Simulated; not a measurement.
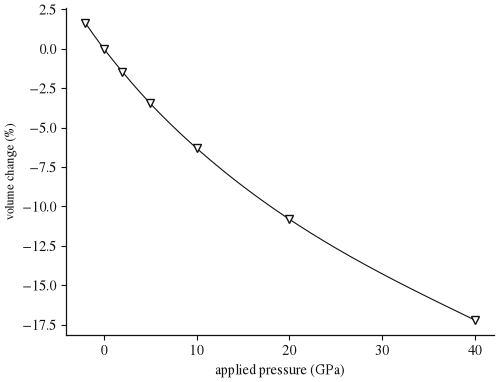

The picture above shows the volume change against applied pressure.

Method: volume, enthalpy and cell of a crystal along a series of hydrostatic pressures at zero temperature, keeping its symmetry; changes are against the given cell; the k mesh follows the cell and the gap; plane waves with PAW datasets, Γ-centred k mesh; energies extrapolated to zero smearing. Level: PBEsol, no spin polarisation.

For which of these solids was it computed?
A. AgB₂, P6/mmm (No. 191), 10.3 Å³/atom
B. RhPb, P6/mmm (No. 191), 20.6 Å³/atom
C. HfRh₃, Pm-3m (No. 221), 14.8 Å³/atom

Answer. B, RhPb: volume change from −17.20 % to 1.63 %. The others give: AgB₂, volume change from −20.17 % to 2.00 %; HfRh₃, volume change from −11.50 % to 0.87 %.

Run times: 21 timed runs behind this (inputs of 3 to 6 atoms) took 21 s to 2.3 min of wall time each (median 38 s), on 1 to 2 threads of various AMD EPYC and Arm Neoverse processors. The hosts were shared, and the program was a development build.
